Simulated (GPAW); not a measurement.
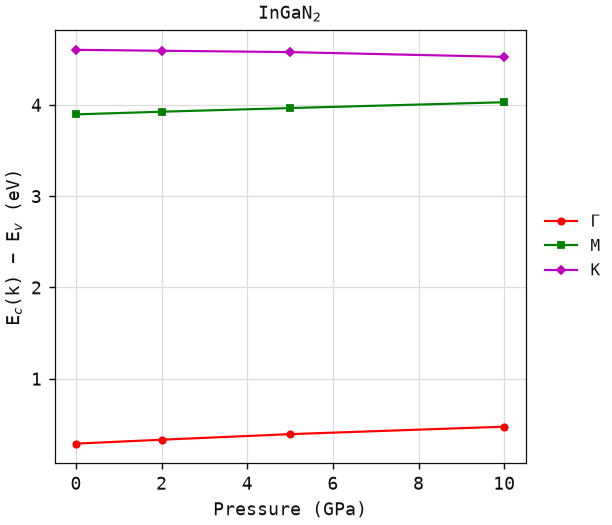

Lowest conduction level at each named k point, counted from the valence-band top at Γ.

System: InGaN₂, space group P3m1, 4 atoms in the cell. Cell and atoms are relaxed at each pressure; at 0 GPa, a = 3.369 Å, c = 5.507 Å (hexagonal axes). GPAW 26.7.0; PBEsol, PAW data sets generated in the run's folder for this functional, no spin polarisation, no spin-orbit coupling, 6×6×3 k mesh, 800 eV cutoff.

How does each level move from 0 GPa to 10 GPa?

Γ rises by 0.19 eV, M rises by 0.13 eV and K falls by 0.07 eV.

Which of these conduction levels is lowest, and does that change?

The lowest is the one at Γ, over the whole range, so among these points the gap stays direct.

What are the pressure coefficients?

Straight lines through the points have slopes of +19 at Γ, +13 at M and −8 at K (meV per GPa).

The values:
| pressure | Γ (eV) | M (eV) | K (eV) | volume (Å³/atom) |
| --- | --- | --- | --- | --- |
| 0 GPa | 0.29 | 3.90 | 4.60 | 13.53 |
| 2 GPa | 0.33 | 3.92 | 4.59 | 13.37 |
| 5 GPa | 0.39 | 3.97 | 4.58 | 13.15 |
| 10 GPa | 0.48 | 4.03 | 4.53 | 12.82 |

Later steps reuse the first step's grids. LDA, GGA and most meta-GGA functionals understate gaps. The cell comes from a database of computed structures, and whether it is the stable form of this composition wasn't checked.

Cost: 4 timed runs behind this (PBEsol cell relaxation; inputs of 4 atoms) took 2.1 to 3.3 min of wall time each, on one thread of Intel Xeon Platinum 8488C (Sapphire Rapids). The hosts were shared with other jobs, which can slow a run.
